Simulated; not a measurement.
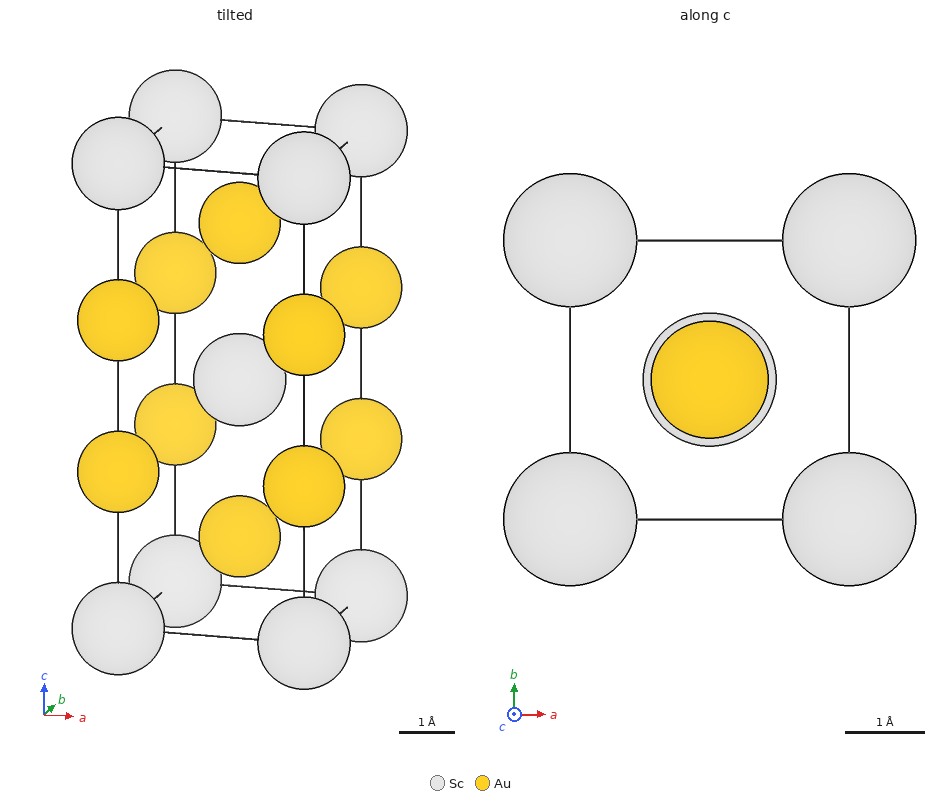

View slightly off an axis and along the c axis, drawn as a spheres-only model. Thin lines show the conventional unit cell, with boundary atoms drawn in all their periodic places.

Q: What ratio of elements does the structure have?

A: ScAu₂. The cell holds 2 Sc, 4 Au, counting shared atoms by their share.

Q: Give the crystal system and centring.

A: Body-centred tetragonal.

Q: Space group?

A: I4/mmm (No. 139), with Sc on 2a and Au on 4e.

The cell started as a structure listed in the Materials Project. The final geometry of a relaxation with DFT PBE, scalar-relativistic, plane waves, PAW is shown.

Run time: the PBE cell relaxation behind this (3 atoms in its input) took 4.4 min of wall time on one thread of Arm Neoverse V1, with a peak memory of 0.83 GiB. The host was shared, and the program was a development build.
